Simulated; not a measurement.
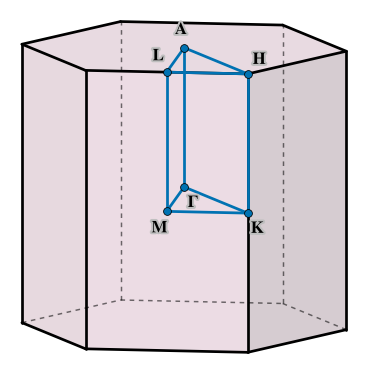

For BaAu₂, the input geometry of an electronic-structure calculation (not necessarily at equilibrium): the figure shows the first Brillouin zone with its special points and a band path. All values are computed from the atomic coordinates in the standard setting (tolerance 0.002 Å).

Labels and path follow the convention of Hinuma et al. (2017), as computed by seekpath.

What lattice type do the shape and the labels point to?

Answer. A primitive hexagonal lattice (hP; extended symbol hP2). The zone is a hexagonal prism in its combinatorial type: 8 faces (6 with 4 edges, 2 with 6 edges), 18 edges, 12 vertices.

In which order does the conventional band path visit the special points?

Answer. Γ–M–K–Γ–A–L–H–A | L–M | H–K

Timing: the run behind this (3 atoms in its input) needed 94 s (wall time) on one thread (processor not recorded). The program was a development build.
